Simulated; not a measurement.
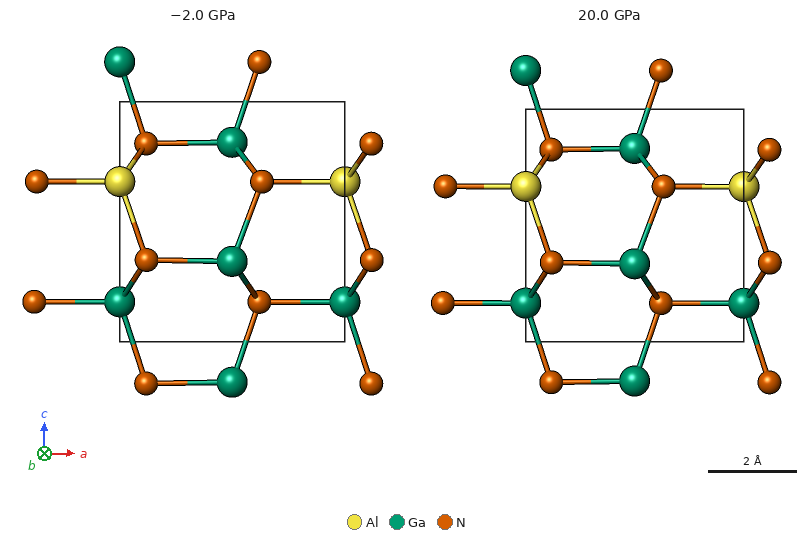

A crystal of AlGa3N4 (set up in Pm), relaxed (cell and atoms) at several target pressures. The picture shows the first and the last member. The picture is a ball-and-stick view of the cell of the calculation, seen along the b axis.

Computed with an electronic-structure code: DFT r2SCAN, scalar-relativistic, plane waves, PAW. Settings: plane-wave cutoff 500 eV; k-point mesh 6 × 8 × 4; occupations gaussian; smearing width 0.02 eV; no spin polarisation; cell and atoms relaxed; force threshold 0.008 eV/Å.

```
pressure (GPa)  volume (Å³/atom)  a (Å)  b (Å)  c (Å)  band gap (eV)
          −2.0            11.243  5.157  3.174  5.495           2.81
           0.0            11.130  5.139  3.163  5.477           2.89
           2.0            11.021  5.122  3.153  5.459           2.96
           5.0                 ?      ?      ?      ?              ?
          10.0            10.634  5.061  3.116  5.395           3.22
          20.0            10.236  4.996  3.077  5.327           3.50
```

Fill in the missing row.

Murnaghan's form V = V₀(1 + B′P/B₀)^(−1/B′), with V₀ = 11.130 Å³ from the row at zero pressure, fits the other rows with B₀ = 200 GPa and B′ = 4.16 (largest miss 0.002 Å³). At 5.0 GPa it gives 11.130 × (1 + 4.16 × 5.0/200)^(−1/4.16) = 10.868 Å³ per atom. The calculation gives 10.868 Å³/atom (a = 5.098 Å, b = 3.139 Å, c = 5.434 Å). The estimate is right to the digits shown. For the gap a parabola through the rows 0.0, 2.0, 10.0 gives 3.06 eV, and the calculation 3.06 eV (semilocal gaps, lower than measured ones as a rule). From the first member to the last: Ga–N 1.970 → 1.907 Å, Ga–N 1.958 → 1.898 Å, Al–N 1.908 → 1.848 Å.

The whole series:

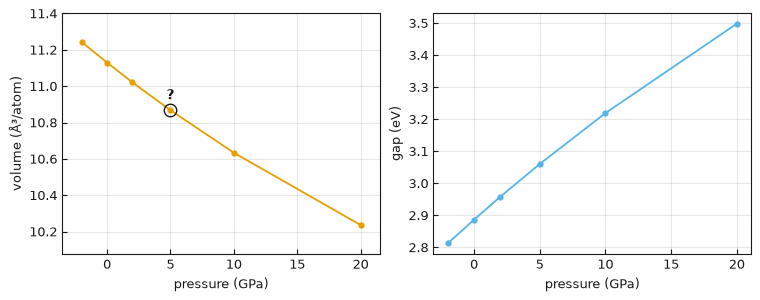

Run times: 6 of the runs behind this (inputs of 8 atoms) took 30 s to 2.4 min of wall time each (median 41 s), on 2 threads of Arm Neoverse V1 or Intel Xeon 6975P-C (Granite Rapids). For example: r2SCAN cell relaxation, 2.4 min. Launch command: `dft run input.yaml --threads 2 --pin off --max-ram 5120MiB --backend cpu --events-out ev --progress --plain --runs-dir out`. The hosts were shared with other jobs. The program was a development build.
